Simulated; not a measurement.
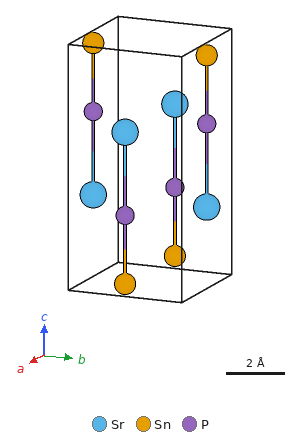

Phonons of a crystal of SrSnP, space group P4/nmm (No. 129), at the zone centre. Style: ball-and-stick. Shown: the cell of the calculation, slightly off an axis. Only the shorter bonds are drawn.

Method: DFT LDA, scalar-relativistic, plane waves, PAW. Settings: plane-wave cutoff 420 eV; k-point mesh 8 × 8 × 4; occupations fermi dirac; smearing width 0.15 eV; no spin polarisation.

The frequencies depend somewhat on the k-mesh and the smearing.

### List the optical modes.

The calculation's cell holds 6 atoms, so there are 15 optical modes, in 10 levels. The optical modes span 2E_u + 3E_g + 3A₁g + 2A₂u. No level is unstable.

| level | symmetry | frequency (cm⁻¹) | activity |
| --- | --- | --- | --- |
| 1 | E_u | 49 | infrared-active |
| 2 | E_g | 57 | Raman-active |
| 3 | A₁g | 93 | Raman-active |
| 4 | E_g | 100 | Raman-active |
| 5 | A₂u | 121 | infrared-active |
| 6 | A₁g | 140 | Raman-active |
| 7 | E_u | 211 | infrared-active |
| 8 | E_g | 218 | Raman-active |
| 9 | A₂u | 326 | infrared-active |
| 10 | A₁g | 350 | Raman-active |

In this calculation the crystal has no gap, so free carriers would screen its infrared response.

The modes drawn as arrows (one member of each degenerate set), 6 of the levels:

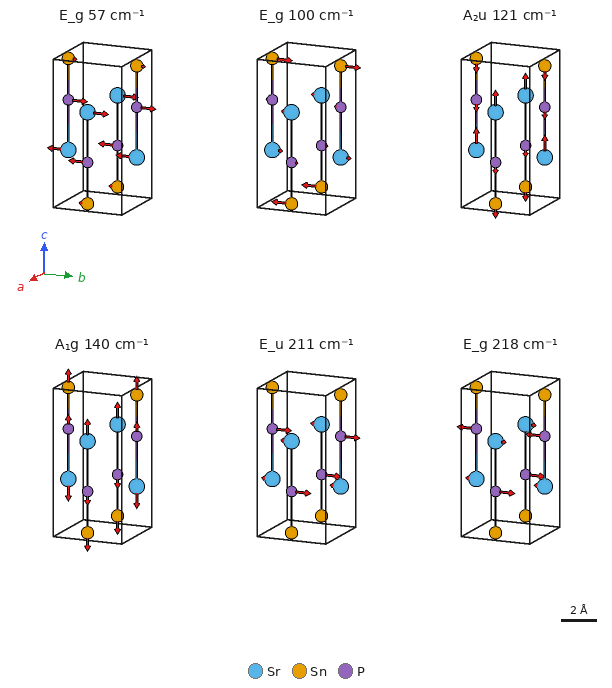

Run time: a run of the LDA phonon calculation behind this needed 4.9 min of wall time on 2 threads of Intel Xeon at 2.5 GHz (Skylake/Cascade Lake), with a peak memory of 1.7 GiB. Command: `dft run input.yaml --threads 2 --pin off --max-ram 6144MiB --backend cpu --events-out ev --progress --plain --runs-dir out`. The host was shared, so the time is rough. The program was a development build.
